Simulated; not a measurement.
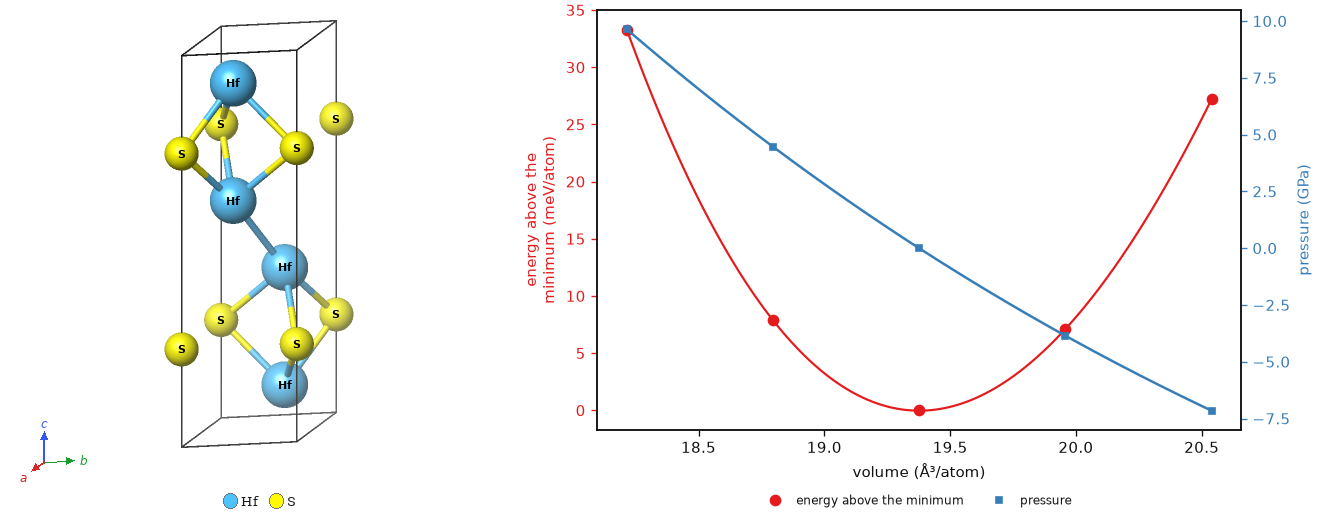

The figure shows the energy above the minimum and pressure against volume for Hf₂S, space group P6_3/mmc (No. 194). The conventional cell is drawn beside the plot.

Starting cell:
```yaml
crystal:
  lattice:
    - [3.38143, 0.00000, 0.00000]
    - [-1.69071, 2.92840, 0.00000]
    - [0.00000, 0.00000, 11.74095]
  atoms:
    - { symbol: Hf, position: [0.66667, 0.33333, 0.89973] }
    - { symbol: Hf, position: [0.33333, 0.66667, 0.39973] }
    - { symbol: Hf, position: [0.66667, 0.33333, 0.60027] }
    - { symbol: Hf, position: [0.33333, 0.66667, 0.10027] }
    - { symbol: S, position: [0.00000, 0.00000, 0.75000] }
    - { symbol: S, position: [0.00000, 0.00000, 0.25000] }
```

Calculation: third-order Birch-Murnaghan fit to density functional energies at scaled volumes of the given relaxed cell, shape and atoms relaxed at each volume (as far as symmetry leaves them free); energies count from the fitted minimum; plane waves with PAW datasets, Γ-centred k mesh. Level: r2SCAN, no spin polarisation.

- wave cutoff: 500 eV
- k mesh: 12×12×4
- occupations: Gaussian
- smearing width: 0.1 eV

What equilibrium volume and bulk modulus follow from the curve?

A third-order Birch–Murnaghan fit gives V0 = 19.38 Å³/atom, B0 = 138 GPa and B′ = 4.0.

What does the pressure do across the range?

It falls from 9.65 GPa at volume 18.214 Å³/atom to −7.15 GPa at 20.539 Å³/atom, and changes sign near 19.38 Å³/atom.

Is there a gap?

No, the levels on the k mesh show a metal at every point.

Wall-clock times with 6 atoms in the input, where recorded: r2SCAN fixed-volume relaxation (4 runs), 3.8 to 5.1 min each; r2SCAN cell relaxation, 6.6 min. They ran on one thread of Intel Xeon at 2.7 GHz. Launch command: `dft run input.yaml --threads 1 --pin off --max-ram 2560MiB --backend cpu --events-out ev --progress --plain --runs-dir out`. This isn't a like-for-like benchmark. The hosts were shared, and the program was a development build.
